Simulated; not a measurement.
System: LiAg.

Space group Pm-3m.

The calculation's input:

```
crystal:
  lattice:
    - [3.168, 0.0, 0.0]
    - [0.0, 3.168, 0.0]
    - [0.0, 0.0, 3.168]
  atoms:
    - { symbol: Li, position: [0.0, 0.0, 0.0] }
    - { symbol: Ag, position: [0.5, 0.5, 0.5] }
basis:
  ecutwfc: 500
  fft_grid_basis: typed
kpoints:
  mp_grid: { grid: [10, 10, 10] }
hamiltonian:
  xc: pbe
scf:
  occupations: { method: gaussian, width: 0.05 }
output:
  forces: true
  stress: true
  eigenvalues: true
  bader: true
  write_density: true
  volumetric_format: npy
  elf: true
```

Launched as:

```sh
dft run input.yaml --threads 1 --pin off --max-ram 2560MiB --backend cpu --events-out ev --progress --plain --runs-dir out
```

The picture shows the conventional cell (a = 3.17 Å, b = 3.17 Å, c = 3.17 Å, α = 90.00°, β = 90.00°, γ = 90.00°).

Theory: DFT PBE, scalar-relativistic, plane waves, PAW.

> Predict the deformation density (crystal less neutral atoms): where will charge gather?

Ag–Li (2.74 Å): Δρ is +0.012 e/Å³ at the midpoint.
- Li–Li (3.17 Å): Δρ is +0.006 e/Å³ at the midpoint.
- Ag–Ag (3.17 Å): Δρ is +0.02 e/Å³ at the midpoint.
- Over the whole cell, outside the masked cores, the largest gain, 0.02 e/Å³, lies 1.6 Å from a silver nucleus and 2.2 Å from a lithium one, and the largest loss lies at the edge of the masked core of Ag.
- In all about 0.13 e an atom is rearranged against the free atoms.

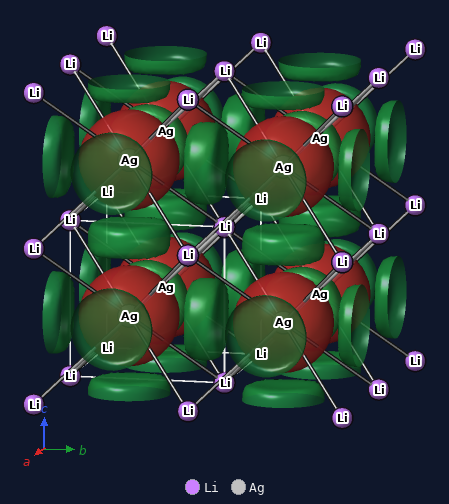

Computed deformation density: green surfaces at +0.015 and red ones at −0.015 e/Å³, in the conventional cell, repeated, seen slightly off an axis (the regions close to the nuclei are left out).

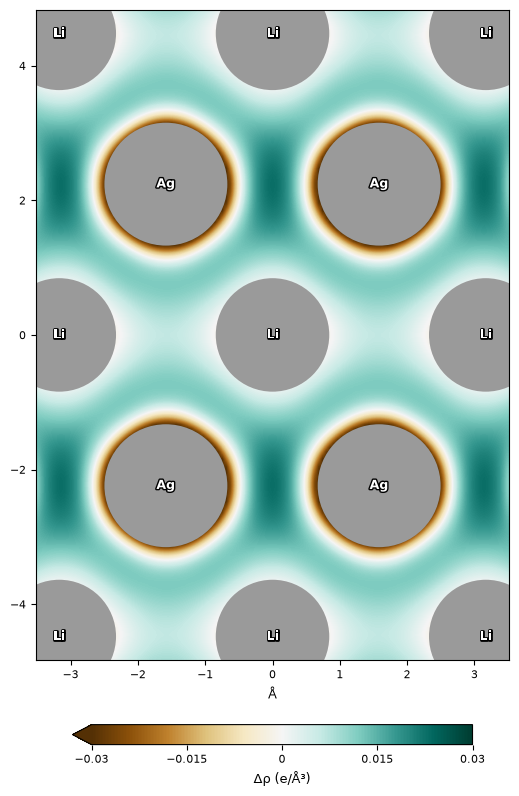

Computed deformation density: a map on the (011̄) plane of the conventional cell, with grey discs over the atomic cores.

Cores are masked to 0.8 Å (Li) and 0.9 Å (Ag).

The plotted fields are those of the smooth pseudo-waves, so they aren't physical inside the PAW spheres.

The run behind this (2 atoms in its input) took 17 s on one thread of Intel Xeon Platinum 8259CL (Skylake/Cascade Lake), with a peak memory of 0.35 GiB. The host was shared, so the time is rough. The program was a development build.
